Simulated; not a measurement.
# GeTe: a listed cell, distorted in several ways

Aim: see how energy, forces, stress and gap of GeTe answer to moves of single atoms, distortions that keep the symmetry. Nothing is relaxed unless a step says so.

Program: an electronic-structure code. Level of theory: DFT r2SCAN, scalar-relativistic, plane waves, PAW. These are calculated values, not measurements.

## Step 1: Starting point

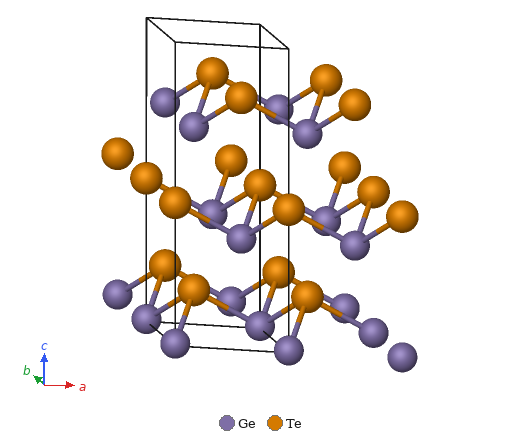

Start, viewed slightly off an axis; germanium purple, tellurium orange. 2×2×1 cells are drawn. Atoms on the faces are drawn again on the opposite ones. The cell drawn here is the conventional one, which holds 3 of the cells typed in the input.

Coordinates:

```xyz
2
Lattice="2.0945 1.2093 3.6790 -2.0945 1.2093 3.6790 0.0000 -2.4185 3.6790" Properties=species:S:1:pos:R:3 pbc="T T T"
Ge    0.0000    0.0000   10.9512
Te    0.0000    0.0000    5.8362
```

The structure comes from the Materials Project (structure only).

## Step 2: Strain and moves within the space group

Against the listed cell: strain xx, yy, zz, yz, xz, xy = +2.9, +2.9, +1.4, +0.0, +0.0, +0.0 %; atoms moved by 0.10 Å root mean square, at most 0.10 Å.

Input file input.yaml:

```yaml
crystal:
  lattice:
    - [2.1556526044, 1.2445666114, 3.7312679509]
    - [-2.1556526044, 1.2445666114, 3.7312679509]
    - [0.0, -2.4891332229, 3.7312679509]
  atoms:
    - { symbol: Ge, position: [1.0012835596, 1.0012835596, 1.0012835596] }
    - { symbol: Te, position: [0.5197164404, 0.5197164404, 0.5197164404] }
basis:
  ecutwfc: 500
kpoints:
  mp_grid: { grid: [12, 12, 12] }
hamiltonian:
  xc: r2scan
scf:
  occupations: { method: gaussian, width: 0.02 }
output:
  forces: true
  stress: true
  eigenvalues: true
```

Command:

```sh
> dft run input.yaml --threads 1 --pin off --max-ram 3584MiB --backend cpu --events-out ev --progress --plain --runs-dir out
```

Standard output, cut to the lines that bear on the results:

```text
Warning: RAYON_NUM_THREADS=1 ignored (pool sized by the plan → 1); use --threads N
[...]
Pseudopotentials: kind: paw
Pseudopotential: Ge, paw, valence charge 14, recommended cutoff 500 eV (meta_gga), Ge.paw
Pseudopotential: Te, paw, valence charge 16, recommended cutoff 500 eV (meta_gga), Te.paw
Functional definition: r2SCAN
[...]
Crystal: 2 atoms, lattice volume = 60.063 Å³
Basis set: ecut = 500 eV, 1525 PW (Γ), exchange–correlation on 144×144×144 points (64 copies of the dense FFT grid, shifted against one another)
Bands: 19, of which v1, the nominal top of the filled ones, is band 15 counted from 1 (14 counted from 0)
Symmetry: 6 space group operations
Space group: R3m (ITA 160), of the structure as read, at distance tolerance 3.9e-5 Å
k-points: 189 of 1728 (time reversal used)
[...]
SCF iter   1: F=—  HF=-11297.650830 eV  |F-HF|=—  |Δ(HF+E_count)|=         —  Δρ=4.40e-3  dr2=5.77e-3  dr2_τ=7.34e-4  ethr=1.77e-3  ⟨swp⟩=6.2  Hψ=18633  notcnv=0
[...]
SCF iter   6: F=-11297.653891 eV  HF=-11297.653891 eV  |F-HF|=3.22e-8  |Δ(HF+E_count)|=   5.18e-7  Δρ=9.92e-6  dr2=3.46e-8  dr2_τ=1.98e-9  ethr=3.33e-10  ⟨swp⟩=4.9  Hψ=18440  notcnv=0
[...]
SCF converged after 6 iterations
Free energy (F): -11297.653891 eV
[...]
E sigma→0 (E₀):  -11297.653891 eV
Fermi energy:    7.901490 eV
[...]
--- Forces (eV/Å), atoms counted from 1 ---
  atom   1  Ge     0.00000000     0.00000000    -0.54246797
  atom   2  Te     0.00000000    -0.00000000     0.54242463
[...]
--- Stress (GPa, compression-positive) ---
       -3.928968       0.000000       0.000000
        0.000000      -3.928968       0.000000
       -0.000000       0.000000      -5.404276
  P = ⅓ Tr σ = -4.4207 GPa (-44.207 kbar)
--- Band table (eV; the first three rows and the last of 189) ---
  k-point 0: bands = ["-29.8897", "-29.8897", "-29.8873", "-29.8862", "-29.8862", "-17.9352", "-17.9352", "-17.9303", "-17.9303", "-17.9283", "-5.2341", "2.2809", "5.7069", "6.1453", "6.1453", "10.9699", "11.0216", "11.0216", "13.6356"]
[...]
```

It took 53 s on 1 thread of Arm Neoverse V1, shared host; peak memory 0.7 GiB.

## Step 3: Variant: xc lda, occupations.method methfessel_paxton, occupations.width 0.05, dr2_threshold 1.0e-09, ecutwfc left to its default

input.yaml, as its differences from that of step 2:

```diff
@@ -8,4 +8,2 @@
     - { symbol: Te, position: [0.5197164404, 0.5197164404, 0.5197164404] }
-basis:
-  ecutwfc: 500
 kpoints:
@@ -13,8 +11,9 @@
 hamiltonian:
-  xc: r2scan
+  xc: lda
 scf:
-  occupations: { method: gaussian, width: 0.02 }
+  occupations: { method: methfessel_paxton, width: 0.05 }
+  convergence: { dr2_threshold: 1.0e-09 }
 output:
   forces: true
+  eigenvalues: true
   stress: true
-  eigenvalues: true
```

Command:

```sh
> dft run input.yaml --threads 1 --pin off --max-ram 3584MiB --backend cpu --events-out ev --progress --plain --runs-dir out
```

Standard output, cut to the lines that bear on the results:

```text
Warning: output.stress: scf.convergence.dr2_threshold = 1e-9 eV is looser than the 2e-10 eV advised for a printed stress (1e-10 eV for each atom of the cell: 2). What an SCF threshold leaves in a stress goes as its square root, and in the free energy as the threshold itself, and one [...]
Warning: RAYON_NUM_THREADS=1 ignored (pool sized by the plan → 1); use --threads N
[...]
[... 1 set-up line as earlier in the session ...]
Pseudopotential: Ge, paw, valence charge 14, recommended cutoff 420 eV (normal), Ge.paw
Pseudopotential: Te, paw, valence charge 16, recommended cutoff 420 eV (normal), Te.paw
Functional definition: SPW92
[...]
Crystal: 2 atoms, lattice volume = 60.063 Å³
Basis set: ecut = 420 eV, 1171 PW (Γ)
Bands: 19, of which v1, the nominal top of the filled ones, is band 15 counted from 1 (14 counted from 0)
[... 2 set-up lines as earlier in the session ...]
k-points: 189 of 1728 (time reversal used)
[...]
Free energy (F): -11042.858448 eV
[...]
E sigma→0 (E₀):  -11042.858448 eV
Fermi energy:    7.551351 eV
Step filling:    the computed levels leave a gap of 0.5654 eV = 11.3 smearing widths at the electron count; against every level under it full and every level over it empty, smearing changes F+E_penalty+E_count by +9.32e-16 meV and its σ→0 estimate by -1.42e-14 meV
[...]
--- Forces (eV/Å), atoms counted from 1 ---
  atom   1  Ge     0.00000000     0.00000000    -0.44237172
  atom   2  Te     0.00000000    -0.00000000     0.44237249
[...]
--- Stress (GPa, compression-positive) ---
       -6.264160       0.000000      -0.000000
        0.000000      -6.264160       0.000000
       -0.000000       0.000000      -7.824594
  P = ⅓ Tr σ = -6.7843 GPa (-67.843 kbar)
--- Band table (eV; the first three rows and the last of 189) ---
  k-point 0: bands = ["-29.0553", "-29.0553", "-29.0541", "-29.0513", "-29.0513", "-17.4975", "-17.4975", "-17.4939", "-17.4939", "-17.4927", "-4.9184", "1.9839", "5.7111", "6.1415", "6.1415", "10.5520", "10.6215", "10.6215", "13.0222"]
[...]
```

It took 20 s on 1 thread of Arm Neoverse V1, shared host; peak memory 0.48 GiB.

| run | ending | energy change | pressure (GPa) | gap (eV) | force (eV/Å) | cycles | time |
| --- | --- | --- | --- | --- | --- | --- | --- |
| step 2 | converged | - | -4.4 | 0.50 | 0.54 | 6 | 53 s |
| variant | converged | not comparable | -6.8 | 0.57 | 0.44 | 8 | 20 s |

A change of functional puts the total energy on another scale; the pressure goes from -4.4 to -6.8 GPa, the gap on the mesh goes from 0.50 to 0.57 eV and the largest force goes from 0.54 to 0.44 eV/Å. The smearing and cutoff changed too. Cost: 8 SCF cycles against 6, 20 s against 53 s.

## Step 4: A single atom displaced

Against the listed cell: atom 1 (Ge) moved by 0.23 Å.

Input file input.yaml:

```yaml
crystal:
  lattice:
    - [2.0944933972, 1.2092563267, 3.6790257848]
    - [-2.0944933972, 1.2092563267, 3.6790257848]
    - [0.0, -2.4185126534, 3.6790257848]
  atoms:
    - { symbol: Ge, position: [1.0126090216, 1.0126090216, 1.0126090216] }
    - { symbol: Te, position: [0.52877681, 0.52877681, 0.52877681] }
basis:
  ecutwfc: 500
kpoints:
  mp_grid: { grid: [12, 12, 12] }
hamiltonian:
  xc: r2scan
scf:
  occupations: { method: gaussian, width: 0.02 }
output:
  forces: true
  stress: true
  eigenvalues: true
```

Command:

```sh
> dft run input.yaml --threads 1 --pin off --max-ram 3584MiB --backend cpu --events-out ev --progress --plain --runs-dir out
```

Standard output, cut to the lines that bear on the results:

```text
Warning: RAYON_NUM_THREADS=1 ignored (pool sized by the plan → 1); use --threads N
[...]
[... 4 set-up lines as earlier in the session ...]
[...]
Crystal: 2 atoms, lattice volume = 55.909 Å³
Basis set: ecut = 500 eV, 1411 PW (Γ), exchange–correlation on 144×144×144 points (64 copies of the dense FFT grid, shifted against one another)
Bands: 19, of which v1, the nominal top of the filled ones, is band 15 counted from 1 (14 counted from 0)
[... 1 set-up line as earlier in the session ...]
Space group: R3m (ITA 160), of the structure as read, at distance tolerance 3.8e-5 Å
k-points: 189 of 1728 (time reversal used)
[...]
SCF iter   1: F=—  HF=-11297.709811 eV  |F-HF|=—  |Δ(HF+E_count)|=         —  Δρ=4.38e-3  dr2=5.37e-3  dr2_τ=7.25e-4  ethr=1.77e-3  ⟨swp⟩=6.2  Hψ=18693  notcnv=0
[...]
SCF iter   6: F=-11297.717216 eV  HF=-11297.717216 eV  |F-HF|=2.51e-8  |Δ(HF+E_count)|=   3.76e-7  Δρ=1.01e-5  dr2=3.52e-8  dr2_τ=2.21e-9  ethr=3.33e-10  ⟨swp⟩=4.9  Hψ=18442  notcnv=0
[...]
SCF converged after 6 iterations
Free energy (F): -11297.717216 eV
[...]
E sigma→0 (E₀):  -11297.717207 eV
Entropy (-TS):   -0.000018 eV (-0.009 meV/atom)
Fermi energy:    8.931509 eV
[...]
--- Forces (eV/Å), atoms counted from 1 ---
  atom   1  Ge     0.00000000     0.00000000    -0.45546258
  atom   2  Te     0.00000000     0.00000000     0.45543042
[...]
--- Stress (GPa, compression-positive) ---
       -0.890393      -0.000000       0.000000
       -0.000000      -0.890393       0.000000
       -0.000000       0.000000      -3.853495
  P = ⅓ Tr σ = -1.8781 GPa (-18.781 kbar)
--- Band table (eV; the first three rows and the last of 189) ---
  k-point 0: bands = ["-29.0402", "-29.0402", "-29.0393", "-29.0330", "-29.0330", "-16.9030", "-16.9030", "-16.8967", "-16.8967", "-16.8948", "-4.7374", "3.6138", "6.4054", "7.0955", "7.0955", "12.2029", "12.2029", "12.2219", "14.4378"]
[...]
```

Wall time 47 s (1 thread of Arm Neoverse V1, shared host); peak memory 0.69 GiB.

## Step 5: Variant: occupations.method cold, occupations.width 0.2

input.yaml, as its differences from that of step 4:

```diff
@@ -15,6 +15,6 @@
 scf:
-  occupations: { method: gaussian, width: 0.02 }
+  occupations: { method: cold, width: 0.2 }
 output:
   forces: true
+  eigenvalues: true
   stress: true
-  eigenvalues: true
```

Command:

```sh
> dft run input.yaml --threads 1 --pin off --max-ram 3584MiB --backend cpu --events-out ev --progress --plain --runs-dir out
```

Standard output, cut to the lines that bear on the results:

```text
Warning: RAYON_NUM_THREADS=1 ignored (pool sized by the plan → 1); use --threads N
[...]
[... 4 set-up lines as earlier in the session ...]
[...]
Crystal: 2 atoms, lattice volume = 55.909 Å³
Basis set: ecut = 500 eV, 1411 PW (Γ), exchange–correlation on 144×144×144 points (64 copies of the dense FFT grid, shifted against one another)
Bands: 19, of which v1, the nominal top of the filled ones, is band 15 counted from 1 (14 counted from 0)
[... 2 set-up lines as earlier in the session ...]
k-points: 189 of 1728 (time reversal used)
[...]
SCF converged after 7 iterations
Stability not checked: this state was not tested for a lower state beside it, because cold or Methfessel-Paxton smearing, or corrected tetrahedra, fill the levels in a way that the test cannot read (fill_not_monotonic; see scf.lower_state_search)
Free energy (F): -11297.716804 eV
[...]
E sigma→0 (E₀):  -11297.717262 eV
Entropy (-TS):   0.001374 eV (0.687 meV/atom)
Fermi energy:    8.830163 eV
[...]
--- Forces (eV/Å), atoms counted from 1 ---
  atom   1  Ge     0.00000000     0.00000000    -0.45526395
  atom   2  Te     0.00000000     0.00000000     0.45530144
[...]
--- Stress (GPa, compression-positive) ---
       -0.899535      -0.000000      -0.000000
        0.000000      -0.899535       0.000000
        0.000000      -0.000000      -3.838224
  P = ⅓ Tr σ = -1.8791 GPa (-18.791 kbar)
--- Band table (eV; the first three rows and the last of 189) ---
  k-point 0: bands = ["-29.0400", "-29.0400", "-29.0392", "-29.0327", "-29.0327", "-16.9036", "-16.9036", "-16.8973", "-16.8973", "-16.8955", "-4.7373", "3.6138", "6.4056", "7.0955", "7.0955", "12.2029", "12.2029", "12.2217", "14.4381"]
[...]
```

Run time: 46 s. Hardware: 1 thread of Arm Neoverse V1, shared host; peak memory 0.68 GiB.

| run | ending | energy change | pressure (GPa) | gap (eV) | force (eV/Å) | cycles | time |
| --- | --- | --- | --- | --- | --- | --- | --- |
| step 4 | converged | 0 | -1.9 | 0.00 | 0.46 | 6 | 47 s |
| variant | converged | 0.0 meV/atom (σ→0) | -1.9 | 0.00 | 0.46 | 7 | 46 s |

Changing the smearing leaves the energy as it was (0.0 meV/atom). Cost: 7 SCF cycles against 6.

## Step 6: Forces of step 4

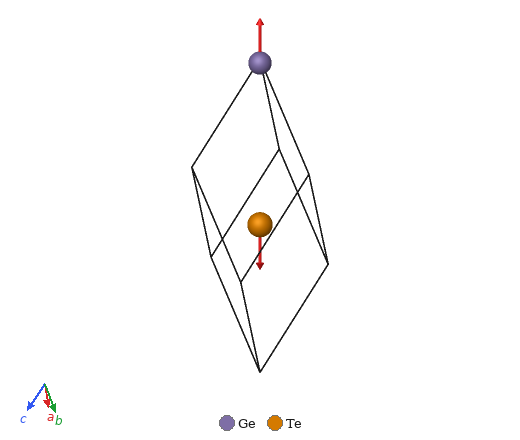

The distorted cell with the forces as red arrows; the longest stands for 0.46 eV/Å.

## Step 7: A distortion that keeps the symmetry

What differs from the listed cell: strain xx, yy, zz, yz, xz, xy = +3.7, +3.7, +5.2, +0.0, +0.0, +0.0 %; atoms moved by 0.03 Å root mean square, at most 0.03 Å.

Input file input.yaml:

```yaml
crystal:
  lattice:
    - [2.17134036, 1.2536239413, 3.8691946276]
    - [-2.17134036, 1.2536239413, 3.8691946276]
    - [0.0, -2.5072478826, 3.8691946276]
  atoms:
    - { symbol: Ge, position: [0.9949413009, 0.9949413009, 0.9949413009] }
    - { symbol: Te, position: [0.5260586991, 0.5260586991, 0.5260586991] }
basis:
  ecutwfc: 500
kpoints:
  mp_grid: { grid: [12, 12, 12] }
hamiltonian:
  xc: r2scan
scf:
  occupations: { method: gaussian, width: 0.02 }
output:
  forces: true
  stress: true
  eigenvalues: true
  populations: true
```

Command:

```sh
> dft run input.yaml --threads 1 --pin off --max-ram 3584MiB --backend cpu --events-out ev --progress --plain --runs-dir out
```

Standard output, cut to the lines that bear on the results:

```text
Warning: RAYON_NUM_THREADS=1 ignored (pool sized by the plan → 1); use --threads N
[...]
[... 4 set-up lines as earlier in the session ...]
[...]
Crystal: 2 atoms, lattice volume = 63.193 Å³
Basis set: ecut = 500 eV, 1593 PW (Γ), exchange–correlation on 144×144×144 points (64 copies of the dense FFT grid, shifted against one another)
Bands: 19, of which v1, the nominal top of the filled ones, is band 15 counted from 1 (14 counted from 0)
[... 1 set-up line as earlier in the session ...]
Space group: R3m (ITA 160), of the structure as read, at distance tolerance 4.0e-5 Å
k-points: 189 of 1728 (time reversal used)
[...]
SCF converged after 6 iterations
Free energy (F): -11297.643235 eV
[...]
E sigma→0 (E₀):  -11297.643235 eV
Fermi energy:    7.301929 eV
[...]
--- Forces (eV/Å), atoms counted from 1 ---
  atom   1  Ge     0.00000000    -0.00000000    -0.63098787
  atom   2  Te    -0.00000000     0.00000000     0.63088503
[...]
--- Stress (GPa, compression-positive) ---
       -4.799804       0.000000      -0.000000
        0.000000      -4.799804      -0.000000
       -0.000000       0.000000      -5.078018
  P = ⅓ Tr σ = -4.8925 GPa (-48.925 kbar)
--- Band table (eV; the first three rows and the last of 189) ---
  k-point 0: bands = ["-30.5036", "-30.5036", "-30.4940", "-30.4940", "-30.4897", "-18.5150", "-18.5150", "-18.5079", "-18.5079", "-18.5047", "-5.6482", "1.4370", "5.1657", "5.5522", "5.5522", "9.7904", "10.1641", "10.1641", "13.4285"]
[...]
--- Löwdin populations: 2 sites ---
  site symbol       q [e]
     0     Ge     13.9937
     1     Te     15.9570
  spilling = 0.001645 (of n_electrons = 30.000000)
```

It took 68 s on 1 thread of Arm Neoverse V1, shared host; peak memory 0.7 GiB.

Site by site:

| atom | Löwdin electrons |
| --- | --- |
| Ge1 | 13.99 |
| Te2 | 15.96 |

## Step 8: Changing settings: mp_grid.grid [8, 8, 8]

input.yaml, as its differences from that of step 7:

```diff
@@ -11,3 +11,3 @@
 kpoints:
-  mp_grid: { grid: [12, 12, 12] }
+  mp_grid: { grid: [8, 8, 8] }
 hamiltonian:
@@ -18,4 +18,3 @@
   forces: true
+  eigenvalues: true
   stress: true
-  eigenvalues: true
-  populations: true
```

Command:

```sh
> dft run input.yaml --threads 1 --pin off --max-ram 3584MiB --backend cpu --events-out ev --progress --plain --runs-dir out
```

Standard output, cut to the lines that bear on the results:

```text
Warning: RAYON_NUM_THREADS=1 ignored (pool sized by the plan → 1); use --threads N
[...]
[... 4 set-up lines as earlier in the session ...]
[...]
Crystal: 2 atoms, lattice volume = 63.193 Å³
Basis set: ecut = 500 eV, 1593 PW (Γ), exchange–correlation on 144×144×144 points (64 copies of the dense FFT grid, shifted against one another)
Bands: 19, of which v1, the nominal top of the filled ones, is band 15 counted from 1 (14 counted from 0)
[... 2 set-up lines as earlier in the session ...]
k-points: 65 of 512 (time reversal used)
[...]
SCF iter   1: F=—  HF=-11297.644449 eV  |F-HF|=—  |Δ(HF+E_count)|=         —  Δρ=4.70e-3  dr2=9.03e-3  dr2_τ=8.89e-4  ethr=1.77e-3  ⟨swp⟩=6.1  Hψ=6399  notcnv=0
[...]
SCF iter   6: F=-11297.645029 eV  HF=-11297.645029 eV  |F-HF|=8.04e-8  |Δ(HF+E_count)|=   2.44e-6  Δρ=1.36e-5  dr2=6.18e-8  dr2_τ=3.32e-9  ethr=3.33e-10  ⟨swp⟩=5.0  Hψ=6719  notcnv=0
[...]
SCF converged after 6 iterations
Free energy (F): -11297.645029 eV
[...]
E sigma→0 (E₀):  -11297.645029 eV
Fermi energy:    7.302832 eV
[...]
--- Forces (eV/Å), atoms counted from 1 ---
  atom   1  Ge     0.00000000    -0.00000000    -0.63944971
  atom   2  Te    -0.00000000     0.00000000     0.63935778
[...]
--- Stress (GPa, compression-positive) ---
       -4.805237       0.000000      -0.000000
        0.000000      -4.805237      -0.000000
       -0.000000       0.000000      -5.091882
  P = ⅓ Tr σ = -4.9008 GPa (-49.008 kbar)
--- Band table (eV; the first three rows and the last of 65) ---
  k-point 0: bands = ["-30.5059", "-30.5059", "-30.4962", "-30.4962", "-30.4919", "-18.5135", "-18.5135", "-18.5064", "-18.5064", "-18.5033", "-5.6488", "1.4369", "5.1647", "5.5518", "5.5518", "9.7910", "10.1643", "10.1643", "13.4276"]
[...]
```

Wall time 21 s (1 thread of Arm Neoverse V1, shared host); peak memory 0.58 GiB.

| run | ending | energy change | pressure (GPa) | gap (eV) | force (eV/Å) | cycles | time |
| --- | --- | --- | --- | --- | --- | --- | --- |
| step 7 | converged | 0 | -4.9 | 0.85 | 0.63 | 6 | 68 s |
| variant | converged | -0.9 meV/atom | -4.9 | 0.85 | 0.64 | 6 | 21 s |

Changing the k-point mesh moves the energy by -0.9 meV/atom. The energy is not variational in the mesh, so the sign tells nothing. Cost: the same number of cycles, 21 s against 68 s.

## Step 9: All points side by side

| step | case | energy (meV/atom) | pressure (GPa) | largest force (eV/Å) | gap on the mesh (eV) |
| --- | --- | --- | --- | --- | --- |
|  | listed cell, run earlier | 0 | 0.1 | 0.03 | 0.67 |
| 2 | strain and moves within the space group | +66.1 | -4.4 | 0.54 | 0.50 |
| 4 | a single atom displaced | +34.5 | -1.9 | 0.46 | 0.00 |
| 7 | a distortion that keeps the symmetry | +71.4 | -4.9 | 0.63 | 0.85 |

Energies are counted from the listed cell, with the smearing taken to zero. A gap of 0.00 means a metal on the mesh.

The listed cell carries 0.1 GPa and forces up to 0.03 eV/Å at this level, so it is close to this functional's equilibrium. No comparable point lies below the listed cell. The costliest is step 7, at 71 meV/atom. Among the distorted cells of the listed formula and level the largest force, 0.63 eV/Å, acts on Ge1 in step 7. Among the distorted cells the gap runs from none (metal) to 0.85 eV. These runs have no spin-orbit coupling; with Te it would split and shift bands.
